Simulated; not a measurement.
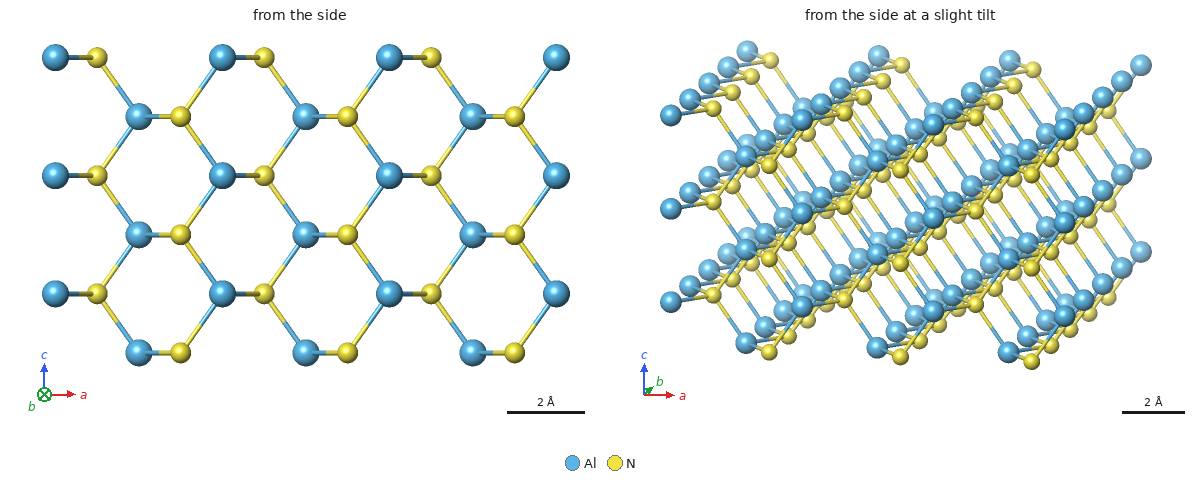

A ball-and-stick picture of a periodic slab, seen from the side and from the side at a slight tilt. The surface normal points up in side views; the vacuum is left out. 3×4 cells are drawn in the plane, with atoms at the edges repeated.

The cell holds 6 Al, 6 N.

Q: Which species face the vacuum on either side?

A: The top face ends in Al and N, the bottom face in Al and N. The two faces are alike.

Q: Give the thickness from the bottom atom to the top atom.

A: About 8 Å from the lowest to the highest atom.

Q: Name the atomic layers in order from the top face down.

A: Six planes: AlN / AlN / AlN / AlN / AlN / AlN.

Q: How is it built?

A: Al takes three kinds of site: two a cell with four N in a tetrahedral arrangement at about 1.9 Å; two a cell with four N in a tetrahedral arrangement at about 1.9 Å; two a cell with three N in a trigonal pyramidal arrangement at about 1.9 Å. N takes three kinds of site: two a cell with four Al in a tetrahedral arrangement at about 1.9 Å; two a cell with four Al in a tetrahedral arrangement at about 1.9 Å; two a cell with three Al in a trigonal pyramidal arrangement at about 1.9 Å. The contacts within bonding distance build AlN layers parallel to the surface.

The model was built from a structure listed in the Materials Project. The crystal was then opened or pressed together across a cut. It went into a calculation with the program.

At this level of theory the run's own cell isn't at rest (forces up to 3.3 eV/Å), so its distances can differ from those at equilibrium, the more so the softer the solid.

Timing: the r2SCAN single point behind this (12 atoms in its input) took 18 s of wall time on 2 threads of Intel Xeon Platinum 8259CL (Skylake/Cascade Lake), with a peak memory of 0.83 GiB. The command was `dft run input.yaml --threads 2 --pin off --max-ram 5120MiB --backend cpu --events-out ev --progress --plain --runs-dir out`. The host was shared, so the time is rough. The program was a development build.
